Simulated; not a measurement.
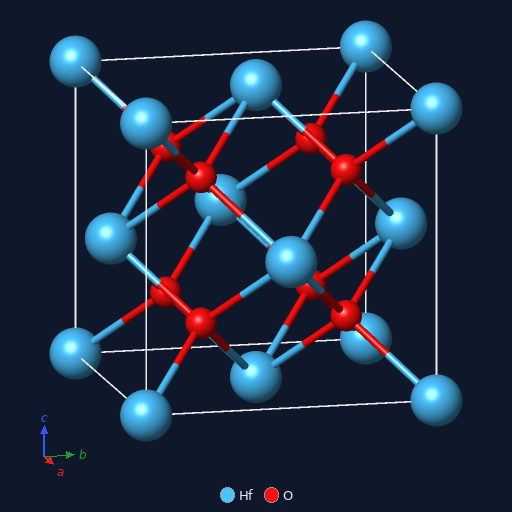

System: HfO₂, space group Fm-3m (No. 225). The picture shows the conventional cell.

Input of the run:
```
crystal:
  lattice:
    - [0.0, 2.5218796113, 2.5218796113]
    - [2.5218796113, 0.0, 2.5218796113]
    - [2.5218796113, 2.5218796113, 0.0]
  atoms:
    - { symbol: Hf, position: [0.0, 0.0, 0.0] }
    - { symbol: O, position: [0.25, 0.25, 0.25] }
    - { symbol: O, position: [0.75, 0.75, 0.75] }
basis:
  ecutwfc: 420
kpoints:
  mp_grid: { grid: [8, 8, 8] }
hamiltonian:
  xc: pbesol
scf:
  occupations: { method: fixed }
output:
  eigenvalues: true
phonons:
  method: dfpt
  dielectric: true
  rigid_motions: translations
  eigenvectors: true
```

Run as:
```bash
dft run input.yaml --threads 1 --pin off --max-ram 3072MiB --backend cpu --events-out ev --progress --plain --runs-dir out
```

Calculation: infrared-active and silent optical phonons at the zone centre of an insulator with atoms at rest in the given cell, intensity summed over the level, zero macroscopic field, imaginary frequencies are negative; PAW. Level: PBEsol, no spin polarisation.

```json
{"setting": "wave cutoff", "value": "420 eV"}
{"setting": "k mesh", "value": "8×8×8"}
{"setting": "occupations", "value": "fixed"}
{"setting": "pressure", "value": "0 GPa"}
```

What does the calculation give for the infrared spectrum of the zone-centre phonons?

The strongest infrared line is at 236.0 cm⁻¹, the only infrared-active level.

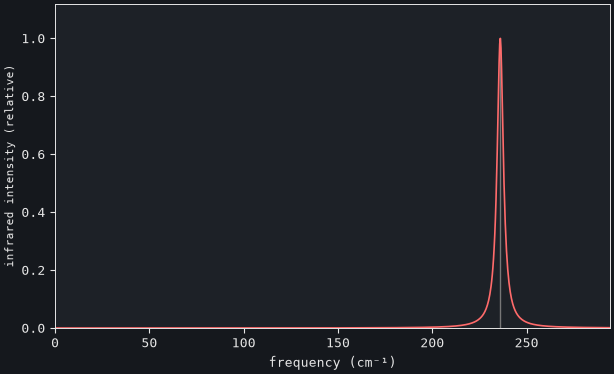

Lines are broadened by Lorentzians of 4 cm⁻¹ full width; the spectrum is scaled to its strongest line. These are zero-field (TO) frequencies; inactive modes don't show.

Run time: a run of the PBEsol phonon calculation behind this needed 39 s (wall time) on one thread of Arm Neoverse V1, with a peak memory of 0.56 GiB. The host was shared, so the time is rough. The program was a development build.
